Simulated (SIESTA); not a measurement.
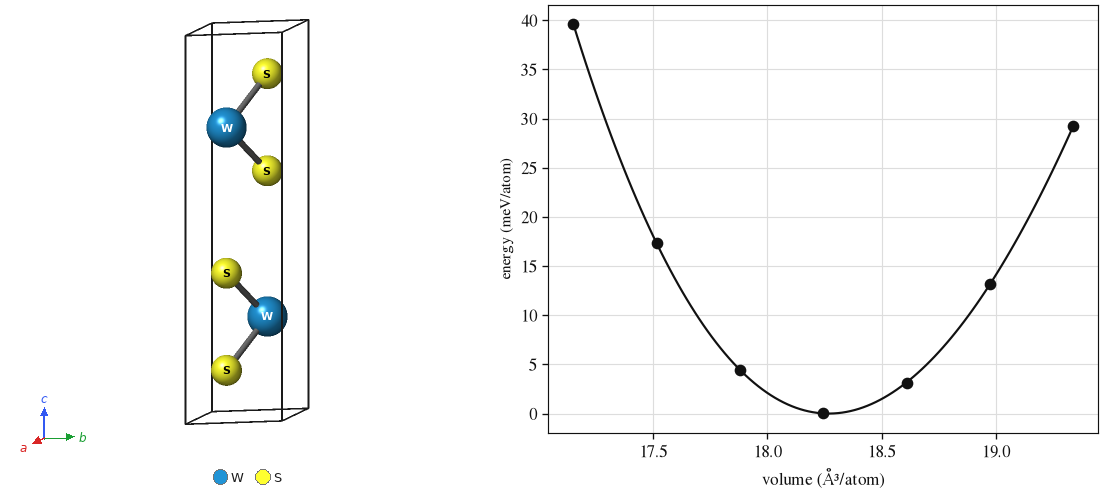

The plot gives the computed energy against volume for WS₂, space group P6_3/mmc (No. 194). The conventional cell is drawn beside the plot.

Structure:
```
CELL_PARAMETERS angstrom
3.18000 0.00000 0.00000
-1.59000 2.75396 0.00000
0.00000 0.00000 12.50000
ATOMIC_POSITIONS crystal
W 0.66667 0.33333 0.75000
W 0.33333 0.66667 0.25000
S 0.66667 0.33333 0.37500
S 0.33333 0.66667 0.87500
S 0.66667 0.33333 0.12500
S 0.33333 0.66667 0.62500
```

Calculation (SIESTA 5.4.2): DFT in numerical atomic orbitals with pseudopotentials, no spin polarisation; energies at scaled volumes of the given cell, shape and fractions fixed, counted from the fit's minimum, third-order Birch-Murnaghan fit. Level: PBEsol.

- k mesh: 8×8×2
- occupations: Fermi–Dirac
- smearing width: 0.05 eV
- potentials: PseudoDojo 0.4 standard, converted to PSML, two zetas on semicore shells
- program settings: basis DZP, mesh cutoff 800 Ry

This calculation gives: equilibrium volume 18.27 Å³/atom and bulk modulus 165 GPa.

Now the level changes from PBEsol to PBE. The second calculation uses k mesh 10×10×3. Predict the effect.

The equilibrium volume rises from 18.27 to 18.83 Å³/atom (+3.1 %) and the bulk modulus falls from 165 to 153 GPa (−7.3 %).

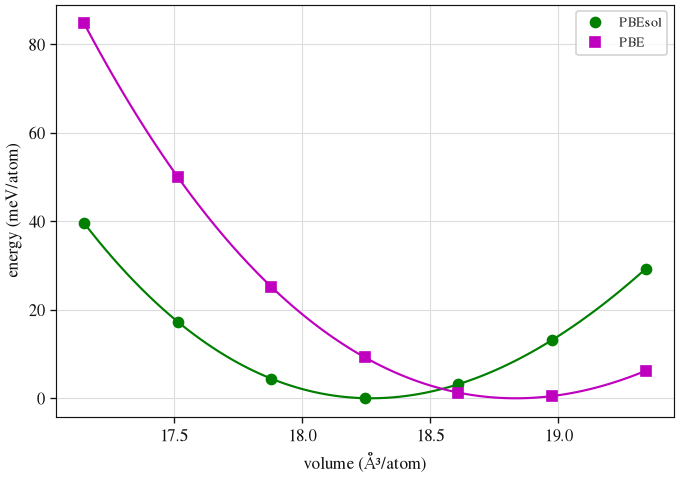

The two results together.

For both, limits of the calculation: mulliken charges of long orbitals; short basis over semicore shells; the atomic fractions, and in a volume scan the shape, are frozen while scaling, which makes layered, chain and framework solids too stiff.

V0 and the bulk modulus come from third-order Birch–Murnaghan fits.

Wall-clock times with 6 atoms in the input: PBEsol single point (7 runs), 81 to 88 s each; PBE single point (7 runs), 84 to 93 s each; PBEsol equation of state, 9.9 min; PBE equation of state, 10 min. They ran on one thread of Arm Neoverse V1 or Arm Neoverse V2. This isn't a like-for-like benchmark. The hosts were shared, so the times are rough.
